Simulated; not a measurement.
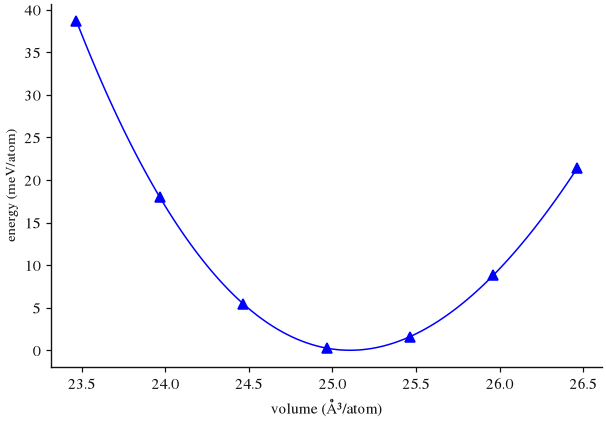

The picture above shows the energy against volume.

Method: plane-wave DFT, no spin polarisation; energies at scaled volumes of the given cell, shape and fractions fixed, counted from the fit's minimum, third-order Birch-Murnaghan fit. Level: r2SCAN with D3(BJ).

Q: For which of these solids was it computed?
A. ZnS, F-43m (No. 216)
B. Te₂Mo, P6_3/mmc (No. 194)
C. I, Fmmm (No. 69)

A: B, Te₂Mo: energy from 0.25 meV/atom to 38.72 meV/atom, V0 25.11 Å³/atom, B0 103 GPa. The others give: I, energy from 0.01 meV/atom to 21.32 meV/atom, V0 39.66 Å³/atom, B0 29.1 GPa; ZnS, energy from 0.06 meV/atom to 30.83 meV/atom, V0 19.27 Å³/atom, B0 81.5 GPa.

For I, limits of the calculation: the atomic fractions, and in a volume scan the shape, are frozen while scaling, which makes layered, chain and framework solids too stiff.

For Te₂Mo, limits of the calculation: the atomic fractions, and in a volume scan the shape, are frozen while scaling, which makes layered, chain and framework solids too stiff.

Timing: 3 timed runs behind this (r2SCAN+D3(BJ) equation of state) took 16 to 92 s of wall time each, on 2 threads of Arm Neoverse V1 or Intel Xeon Platinum 8488C (Sapphire Rapids). The hosts were shared, so the times are rough. The program was a development build.
